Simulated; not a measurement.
System: Ge.

```yaml
crystal:
  lattice:
    - [0.00000, 0.00000, -2.64273]
    - [2.76521, 0.00000, 0.00000]
    - [0.00000, -5.03900, 0.00000]
  atoms:
    - { symbol: Ge, position: [0.01718, 0.22719, 0.76683] }
    - { symbol: Ge, position: [0.98282, 0.77281, 0.23317] }
```

Space group P-1; a cell that goes back to a database of computed crystals (as listed there, or changed since), not necessarily the ambient phase; not relaxed (largest force 0.5 eV/Å).

These are results of DFT PBEsol, scalar-relativistic, plane waves, PAW, not measurements.

> What will maps of the valence pseudo-density and electron localisation function show?

Ge–Ge (2.64 Å): ρ is about 0.37 e/Å³ halfway; the ELF peaks at about 0.65 between the atoms.
Ge–Ge (2.77 Å): ρ at the midpoint is about 0.29 e/Å³; the ELF is about 0.50 at the midpoint.

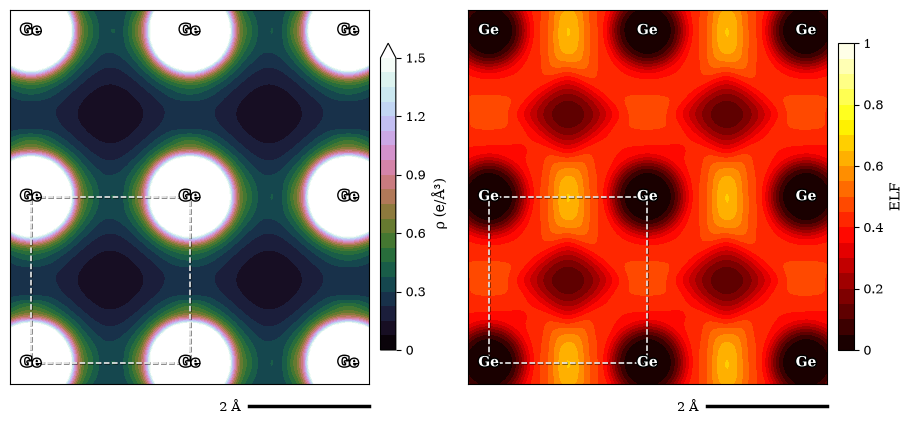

Computed valence pseudo-density and electron localisation function on the (001) plane of the conventional cell, in this order. 

Timing: the PBEsol single point behind this (2 atoms in its input) took 24 s on one thread of virtual AMD Turin (Zen 5), with a peak memory of 0.6 GiB. The host was shared, so the time is rough. The program was a development build.
